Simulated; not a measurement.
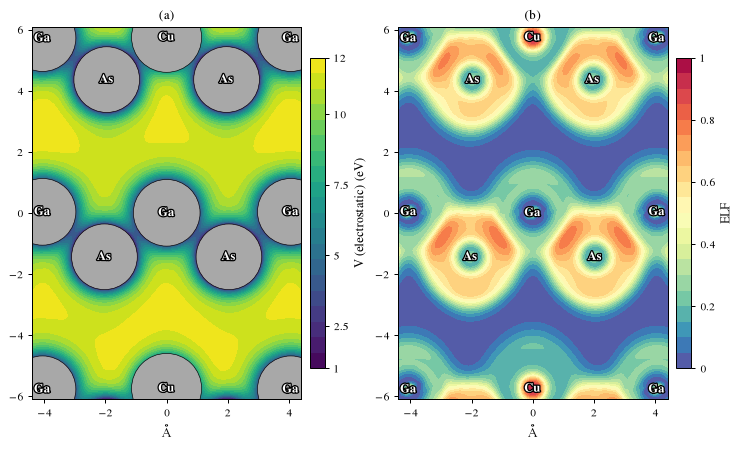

The picture shows: Ga7CuAs8 (cell with a defect). (a) electrostatic potential energy of an electron; (b) ELF on the (011̄) plane of the calculation cell. Grey discs cover the atomic cores in the potential map.

The SCF solution may not be the lowest one; the program warned that a starting moment wasn't kept; spin-polarised, but the moments vanished.

All numbers below come from an electronic-structure code, DFT PBE, scalar-relativistic, plane waves, PAW.

Core electrons are frozen (PAW), and the valence fields are smoothed inside the atomic spheres.

Input file:

```
crystal:
  lattice:
    - [0.0, 5.7453846531, -5.7453846531]
    - [5.7453846531, 5.7453846531, 0.0]
    - [5.7453846531, 0.0, -5.7453846531]
  atoms:
    - { symbol: Cu, position: [0.4923795198, 0.5018938633, -0.0086497671], spin: 2.0 }
    - { symbol: Ga, position: [0.5, 0.0, 0.0] }
    - { symbol: Ga, position: [1.0, 0.5, 0.0] }
    - { symbol: Ga, position: [1.0, 0.0, 0.0] }
    - { symbol: Ga, position: [0.5, 0.5, 0.5] }
    - { symbol: Ga, position: [0.5, 0.0, 0.5] }
    - { symbol: Ga, position: [1.0, 0.5, 0.5] }
    - { symbol: Ga, position: [1.0, 0.0, 0.5] }
    - { symbol: As, position: [0.3885534382, 0.3715320365, 0.3668310363] }
    - { symbol: As, position: [0.375, 0.875, 0.375] }
    - { symbol: As, position: [0.875, 0.375, 0.375] }
    - { symbol: As, position: [0.875, 0.875, 0.375] }
    - { symbol: As, position: [0.3691646492, 0.3760708824, 0.8782057955] }
    - { symbol: As, position: [0.3860080549, 0.873120355, 0.8758303816] }
    - { symbol: As, position: [0.8822898812, 0.3779419523, 0.8688710781] }
    - { symbol: As, position: [0.875, 0.875, 0.875] }
  host:
    lattice:
      - [0.0, 2.8726923266, 2.8726923266]
      - [2.8726923266, 0.0, 2.8726923266]
      - [2.8726923266, 2.8726923266, 0.0]
    atoms:
      - { symbol: Ga, position: [0.0, 0.0, 0.0] }
      - { symbol: As, position: [0.25, 0.25, 0.25] }
basis:
  ecutwfc: 420
  xc_grid: 2
kpoints:
  mp_grid: { grid: [3, 3, 3], shift: [0.0, 0.0, 0.0] }
hamiltonian:
  xc: pbe
scf:
  occupations: { method: gaussian, width: 0.02 }
output:
  forces: true
  stress: false
  eigenvalues: true
  populations: true
  charged_corrections: { defect_position: [0.5, 0.5, 0.0] }
  write_density: true
  write_potential: true
  elf: true
  volumetric_format: npy
magnetization:
  spin_polarized: true
relax:
  adjacent_minimum: "off"
  f_tol: 0.025
  max_steps: 45
```

Run with:

```sh
dft run input.yaml --threads 2 --pin off --max-ram 5120MiB --backend cpu --events-out ev --progress --plain --runs-dir out
```

The fields are those of the relaxed geometry.

Question: Interpret the plot.

Answer:
- Atoms in the plane: Cu, Ga and As.
- Cu–As (2.40 Å): the ELF is about 0.50 at the midpoint.
- Ga–As (2.49 Å): the ELF peaks at about 0.80 between the atoms.
- The features right at Cu lie inside the PAW spheres, where the map follows smoothed inner orbitals and isn't to be read closely.
- Outside the cores the potential energy rises away from the atoms and is highest about 2.6 Å from the nearest atoms; its zero is arbitrary.

Time and hardware: the PBE relaxation behind this (16 atoms in its input) took 21 min (wall time) on 2 threads of Intel Xeon at 2.5 GHz (Skylake/Cascade Lake), with a peak memory of 1.7 GiB. The machine was shared with other jobs. The program was a development build.
